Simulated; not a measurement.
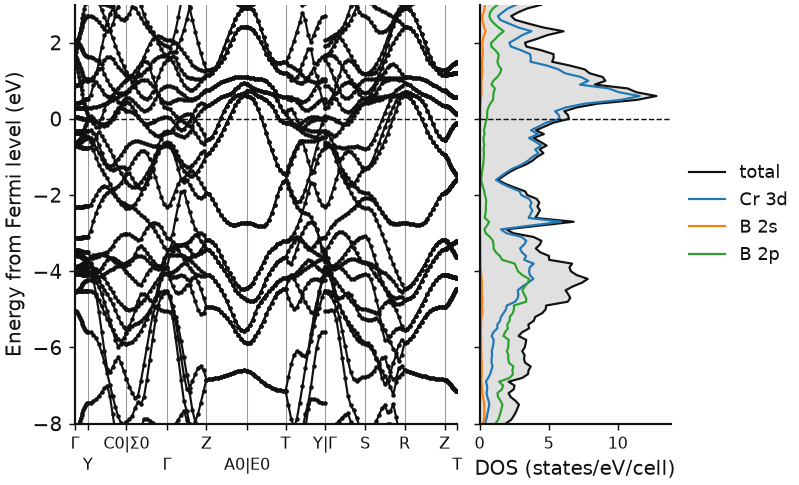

Band structure and density of states. Energies are counted from the Fermi level. The partial curves are projected on Löwdin-orthogonalised atomic shells.

System: Cr2B3, space group Cmcm, 10 atoms in the cell.

Space group Cmcm (No. 63). a = 2.933 Å, b = 18.145 Å, c = 2.945 Å, α = 90.00°, β = 90.00°, γ = 90.00°
| atom | site | symmetry | x | y | z |
| --- | --- | --- | --- | --- | --- |
| Cr | 4c | m2m | 0.0000 | 0.7027 | 0.2500 |
| Cr | 4c | m2m | 0.5000 | 0.9282 | 0.2500 |
| B | 4c | m2m | 0.5000 | 0.5236 | 0.2500 |
| B | 4c | m2m | 0.0000 | 0.8274 | 0.2500 |
| B | 4c | m2m | 0.5000 | 0.6189 | 0.2500 |

Computed with an electronic-structure code: DFT r2SCAN, scalar-relativistic, plane waves, PAW, no spin polarisation, 14×14×14 k mesh, 500 eV cutoff, Gaussian smearing of 0.1 eV.

Question: Metal, semiconductor or insulator?

Answer: A metal: 6 bands cross the Fermi level along this path.

Question: Where is the tallest peak in the window, and which states make it?

Answer: The tallest peak in the window is at 0.6 eV; by projected weight it is Cr 3d (90 %).

Question: What is the density of states at the Fermi level?

Answer: The density of states at the Fermi level is about 5.8 per eV and cell (mean within 0.25 eV), or 0.58 per atom.

The run has no spin polarisation, so a magnetic state may lie lower.

The r2SCAN single point behind this (10 atoms in its input) needed 64 s of wall time on 4 threads of AMD EPYC 9R45 (Zen 5), with a peak memory of 3.1 GiB. The command was `dft run input.yaml --threads 4 --pin off --max-ram 8192MiB --backend cpu --events-out ev --progress --plain --runs-dir out`. The host was shared, and the program was a development build.
